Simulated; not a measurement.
**HfO$_{2}$: one change and its effect**

System: HfO$_{2}$ (6 atoms in the cell).
Method of the first run: DFT, r2SCAN, plane waves, PAW, no spin polarisation.

The structure derives from a Materials Project entry. The geometry comes from this level: PBE. Text and figures count atoms from 1; the logs count them from 0 in places.

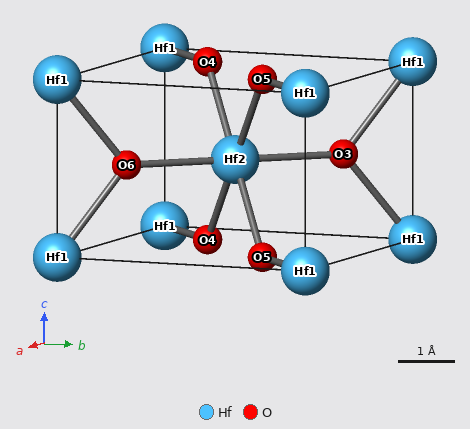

The input geometry (ball-and-stick view of the cell of the calculation, seen slightly off an axis; atoms are numbered from 1 in the order of the input). Near neighbours in the crystal (not all of them lie inside the picture): Hf has 6 O at 2.10 to 2.11 Å; O has 3 Hf at 2.10 to 2.11 Å.

Input file, the first run:
```yaml
crystal:
  lattice:
    - [4.8804057237, 0.0, 0.0]
    - [0.0, 4.8804057237, 0.0]
    - [0.0, 0.0, 3.2375593313]
  atoms:
    - { symbol: Hf, position: [0.0, 0.0, 0.0] }
    - { symbol: Hf, position: [0.5, 0.5, 0.5] }
    - { symbol: O, position: [0.1948109068, 0.8051890932, 0.5] }
    - { symbol: O, position: [0.3051890932, 0.3051890932, 0.0] }
    - { symbol: O, position: [0.6948109068, 0.6948109068, 0.0] }
    - { symbol: O, position: [0.8051890932, 0.1948109068, 0.5] }
kpoints:
  mp_grid: { grid: [6, 6, 8] }
hamiltonian:
  xc: r2scan
scf:
  occupations: { method: fermi_dirac, width: 0.02 }
relax:
  f_tol: 0.005
  cell: {}
output:
  write_density: true
  write_potential: true
  elf: true
  volumetric_format: npy
```

Launched with:
```bash
dft run input.yaml --threads 4 --pin off --max-ram 6451MiB --backend cpu --events-out ev --progress --plain --runs-dir out
```

Hardware: 4 threads of Arm Neoverse V1, 24 GiB of memory available, shared host.

Output, shortened to warnings, some set-up lines, iterations and results (the first run):
```
Basis set: ecut = 500 eV, 1947 PW (Γ), exchange–correlation on 144×144×96 points (64 copies of the dense FFT grid, shifted against one another)
Symmetry: 16 space group operations
k-points: 50 of 288
Initial density: superposition of atomic densities (neutral atoms: chi_scale 0, normalization atom), corrected by the library's trained network
[...]
SCF iter   1: F=—  HF=-33752.543743 eV  |F-HF|=—  |Δ(HF+E_count)|=         —  Δρ=1.10e-2  dr2=8.34e-2  dr2_τ=3.94e-1  ethr=1.77e-3  ⟨swp⟩=6.1  Hψ=7429  notcnv=0  defer=1
SCF iter   2: F=—  HF=-33752.595416 eV  |F-HF|=—  |Δ(HF+E_count)|=   5.17e-2  Δρ=5.34e-3  dr2=1.64e-2  dr2_τ=3.24e-3  ethr=1.10e-4  ⟨swp⟩=2.3  Hψ=4923  notcnv=0  defer=90
SCF iter   3: F=—  HF=-33752.594707 eV  |F-HF|=—  |Δ(HF+E_count)|=   7.09e-4  Δρ=3.36e-3  dr2=4.26e-3  dr2_τ=7.52e-4  ethr=2.16e-5  ⟨swp⟩=2.0  Hψ=3820  notcnv=0  defer=90
SCF iter   4: F=—  HF=-33752.594778 eV  |F-HF|=—  |Δ(HF+E_count)|=   7.05e-5  Δρ=8.03e-4  dr2=5.63e-4  dr2_τ=1.04e-4  ethr=5.61e-6  ⟨swp⟩=2.5  Hψ=4360  notcnv=0  defer=90
SCF iter   5: F=—  HF=-33752.594730 eV  |F-HF|=—  |Δ(HF+E_count)|=   4.74e-5  Δρ=2.25e-4  dr2=2.27e-5  dr2_τ=3.32e-6  ethr=7.40e-7  ⟨swp⟩=2.0  Hψ=3842  notcnv=0  defer=90
[... 37 lines ...]
SCF iter   4: F=—  HF=-33752.621607 eV  |F-HF|=—  |Δ(HF+E_count)|=   2.35e-9  Δρ=1.10e-6  dr2=8.02e-10  dr2_τ=1.21e-10  ethr=7.61e-12  ⟨swp⟩=2.0  Hψ=4200  notcnv=0
SCF iter   5: F=—  HF=-33752.621607 eV  |F-HF|=—  |Δ(HF+E_count)|=  5.09e-11  Δρ=4.47e-7  dr2=1.65e-10  dr2_τ=1.17e-11  ethr=1.06e-12  ⟨swp⟩=3.0  Hψ=4403  notcnv=0
SCF iter   6: F=-33752.621607 eV  HF=-33752.621607 eV  |F-HF|=3.64e-11  |Δ(HF+E_count)|=  8.00e-11  Δρ=2.92e-7  dr2=4.83e-11  dr2_τ=7.10e-12  ethr=1.00e-12  ⟨swp⟩=6.0  …
SCF 6 converged in 6 iterations: F = -33752.621607 eV  dr2 = 4.83e-11
relax step   6: F+E_penalty+E_count = -33752.62160714 eV  Δ(F+E_penalty+E_count) = +8.354e-4 eV  max|allowed force component| = 3.315e-3 eV/Å  Δτ_max = 0.0000 Å  P = +0.011 …
basis re-selected at this cell: Δ(F+E_penalty+E_count) = +8.354e-4 eV, ΔP = +0.011 GPa vs the last step (what re-selecting the basis moved, of the pressure what is left beyond the Pulay correction that the steps carried, after the strain that the cell walked since its last selection, with what the …
SCF converged after 6 iterations
Free energy (F): -33752.621607 eV
Harris-Foulkes:  -33752.621607 eV  (|F-HF|=3.64e-11)
Internal energy: -33752.621607 eV  (E = F + TS)
E sigma→0 (E₀):  -33752.621607 eV
Fermi energy:    14.280502 eV
--- Per-component energies (eV) ---
  E_band       = -181.972641
  E_kinetic    = 1546.772089
  E_local      = -13026.307333  (includes V_loc(G=0)·N_el)
  E_nonlocal   = -2304.020605
  E_hartree    = 5929.093428
  E_xc         = -860.693280
  E_vxc        = -1009.356811  (∫ρ·V_xc dr)
  E_paw        = -14544.271158  (= ΣΔE_a)
  E_vpaw       = 2696.963325  (= ΣTr[D̂ρ^β])
  E_aug_tail   = 0.004041  (compensation charges beyond the density's cutoff)
  E_vtau       = 55.785893  (kinetic-family band-sum trace: ∫τ·v_τ [+ j·A + Jᵃ·Aᵃ] dr)
  E_ewald      = -10493.714070
  E_core_change = 0.515280  (= ΣΔE_core)
  E_smearing   = -0.000000  (= −TS)
  E_closure    = -0.000000  (closes the sum)
  Σ components = -33752.621607   (vs F -33752.621607, Δ=0.00e0)
--- Forces (eV/Å), atoms counted from 1 ---
  atom   1  Hf    -0.00000000    -0.00000000    -0.00000000
  atom   2  Hf    -0.00000000    -0.00000000    -0.00000000
  atom   3  O     -0.00331489     0.00331489     0.00000000
  atom   4  O      0.00331489     0.00331489    -0.00000000
  atom   5  O     -0.00331489    -0.00331489     0.00000000
  atom   6  O      0.00331489    -0.00331489    -0.00000000
  max |Σ_I F_I| component: 6.51e-18 eV/Å
--- Stress (GPa, compression-positive) ---
        0.004734       0.000000       0.000000
        0.000000       0.004734       0.000000
        0.000000       0.000000       0.024698
  P = ⅓ Tr σ = 0.0114 GPa (0.114 kbar)
--- Relaxed structure (5 steps of the walk, 5 accepted, 1 SCFs on fresh bases) ---
  F+E_penalty+E_count = -33752.62160714 eV   max|allowed force component| = 3.315e-3 eV/Å   (the final SCF, on the basis selected at the relaxed cell)
  cell:  # Å, volume = 75.3772 Å³
    - [4.838298591490734, 8.867605530511798e-34, 0.0]
    - [8.867605530511798e-34, 4.838298591490734, 0.0]
[...]
```

The second run used a changed input.

The two runs side by side:

```tsv
quantity	the first run	the second run
outcome	converged	converged
free energy per atom (eV)	−5625.4369	−5575.0384
gap on the mesh (eV)	4.53	3.89
pressure (GPa)	0.01	−0.01
volume per atom (Å³)	12.56	12.48
largest force (eV/Å)	0.005	0.000
SCF iterations	35	44
irreducible k-points	50	50
wall time (shared host)	37 s	23 s
```

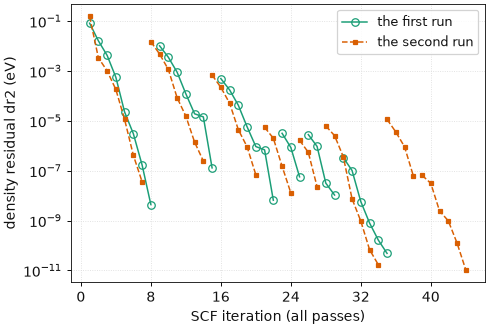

Convergence of the two runs: density residual dr2 against the SCF iteration. A break in a curve parts two SCF passes. The first run takes 35 iterations in all, and the second run takes 44.

Which change of the input explains these differences?

The change (lines with − go, lines with + come):
```diff
-  xc: r2scan
+  xc: pbesol
```

The total energies belong to different methods, so their difference says nothing on which is more stable or more accurate. The gap on the mesh goes from 4.53 to 3.89 eV. The volume per atom goes from 12.56 to 12.48 Å³. The functional changes from r2SCAN to PBEsol. The SCF takes 44 iterations over all geometry steps against 35. The default cutoff goes from 500 to 420 eV with the change. On the same kind of shared host the second run took about 0.64 times as long.

Output, shortened to warnings, some set-up lines, iterations and results (the second run):
```
Basis set: ecut = 420 eV, 1503 PW (Γ), exchange–correlation on 72×72×48 points (8 copies of the dense FFT grid, shifted against one another)
Symmetry: 16 space group operations
k-points: 50 of 288
Initial density: superposition of atomic densities (neutral atoms: chi_scale 0, normalization atom), corrected by the library's trained network
[...]
SCF iter   1: F=—  HF=-33450.225397 eV  |F-HF|=—  |Δ(HF+E_count)|=         —  Δρ=1.58e-2  dr2=1.56e-1  ethr=1.77e-3  ⟨swp⟩=5.8  Hψ=7373  notcnv=0
SCF iter   2: F=—  HF=-33450.187125 eV  |F-HF|=—  |Δ(HF+E_count)|=   3.83e-2  Δρ=2.81e-3  dr2=3.42e-3  ethr=2.06e-4  ⟨swp⟩=2.1  Hψ=4438  notcnv=0  defer=86
SCF iter   3: F=—  HF=-33450.186685 eV  |F-HF|=—  |Δ(HF+E_count)|=   4.40e-4  Δρ=1.32e-3  dr2=1.02e-3  ethr=4.50e-6  ⟨swp⟩=2.0  Hψ=3988  notcnv=0  defer=86
SCF iter   4: F=—  HF=-33450.186801 eV  |F-HF|=—  |Δ(HF+E_count)|=   1.15e-4  Δρ=5.02e-4  dr2=1.82e-4  ethr=1.34e-6  ⟨swp⟩=2.4  Hψ=3989  notcnv=0  defer=86
SCF iter   5: F=—  HF=-33450.186689 eV  |F-HF|=—  |Δ(HF+E_count)|=   1.12e-4  Δρ=1.39e-4  dr2=1.14e-5  ethr=2.40e-7  ⟨swp⟩=2.1  Hψ=4009  notcnv=0  defer=86
[... 50 lines ...]
SCF iter   4: F=—  HF=-33450.230517 eV  |F-HF|=—  |Δ(HF+E_count)|=   1.11e-9  Δρ=1.03e-6  dr2=9.78e-10  ethr=3.21e-12  ⟨swp⟩=2.0  Hψ=4200  notcnv=0
SCF iter   5: F=—  HF=-33450.230517 eV  |F-HF|=—  |Δ(HF+E_count)|=  6.55e-10  Δρ=3.73e-7  dr2=1.26e-10  ethr=1.29e-12  ⟨swp⟩=2.0  Hψ=4196  notcnv=0
SCF iter   6: F=-33450.230517 eV  HF=-33450.230517 eV  |F-HF|=7.28e-12  |Δ(HF+E_count)|=  3.64e-11  Δρ=1.46e-7  dr2=1.06e-11  ethr=1.00e-12  ⟨swp⟩=5.5  Hψ=10305  notcnv=0
SCF 8 converged in 6 iterations: F = -33450.230517 eV  dr2 = 1.06e-11
relax step   8: F+E_penalty+E_count = -33450.23051711 eV  Δ(F+E_penalty+E_count) = +2.612e-4 eV  max|allowed force component| = 1.556e-5 eV/Å  Δτ_max = 0.0000 Å  P = -0.008 …
basis re-selected at this cell: Δ(F+E_penalty+E_count) = +2.612e-4 eV, ΔP = -0.004 GPa vs the last step (what re-selecting the basis moved, of the pressure what is left beyond the Pulay correction that the steps carried, after the strain that the cell walked since its last selection, with what the …
SCF converged after 6 iterations
Free energy (F): -33450.230517 eV
Harris-Foulkes:  -33450.230517 eV  (|F-HF|=7.28e-12)
Internal energy: -33450.230517 eV  (E = F + TS)
E sigma→0 (E₀):  -33450.230517 eV
Fermi energy:    14.321433 eV
--- Per-component energies (eV) ---
  E_band       = -124.350676
  E_kinetic    = 1540.710138
  E_local      = -12998.258500  (includes V_loc(G=0)·N_el)
  E_nonlocal   = -2280.617617
  E_hartree    = 5909.908411
  E_xc         = -885.643117
  E_vxc        = -904.380323  (∫ρ·V_xc dr)
  E_paw        = -14224.152641  (= ΣΔE_a)
  E_vpaw       = 2698.369087  (= ΣTr[D̂ρ^β])
  E_aug_tail   = 0.009963  (compensation charges beyond the density's cutoff)
  E_ewald      = -10514.830489
  E_core_change = 2.643335  (= ΣΔE_core)
  E_smearing   = -0.000000  (= −TS)
  E_closure    = -0.000000  (closes the sum)
  Σ components = -33450.230517   (vs F -33450.230517, Δ=0.00e0)
--- Forces (eV/Å), atoms counted from 1 ---
  atom   1  Hf     0.00000000    -0.00000000     0.00000000
  atom   2  Hf     0.00000000     0.00000000     0.00000000
  atom   3  O     -0.00001556     0.00001556     0.00000000
  atom   4  O      0.00001556     0.00001556     0.00000000
  atom   5  O     -0.00001556    -0.00001556     0.00000000
  atom   6  O      0.00001556    -0.00001556     0.00000000
  max |Σ_I F_I| component: 1.30e-18 eV/Å
--- Stress (GPa, compression-positive) ---
       -0.009395       0.000000       0.000000
        0.000000      -0.009395       0.000000
        0.000000       0.000000      -0.004747
  P = ⅓ Tr σ = -0.0078 GPa (-0.078 kbar)
--- Relaxed structure (6 steps of the walk, 6 accepted, 2 SCFs on fresh bases) ---
  F+E_penalty+E_count = -33450.23051711 eV   max|allowed force component| = 1.556e-5 eV/Å   (the final SCF, on the basis selected at the relaxed cell)
  cell:  # Å, volume = 74.8874 Å³
    - [4.830286542314651, -9.41967435731409e-34, 0.0]
    - [-9.41967435731409e-34, 4.830286542314651, 0.0]
    - [0.0, 0.0, 3.2096899081098504]
  atoms:
[...]
```

For both runs: Spin–orbit coupling is left out, which matters for Hf.
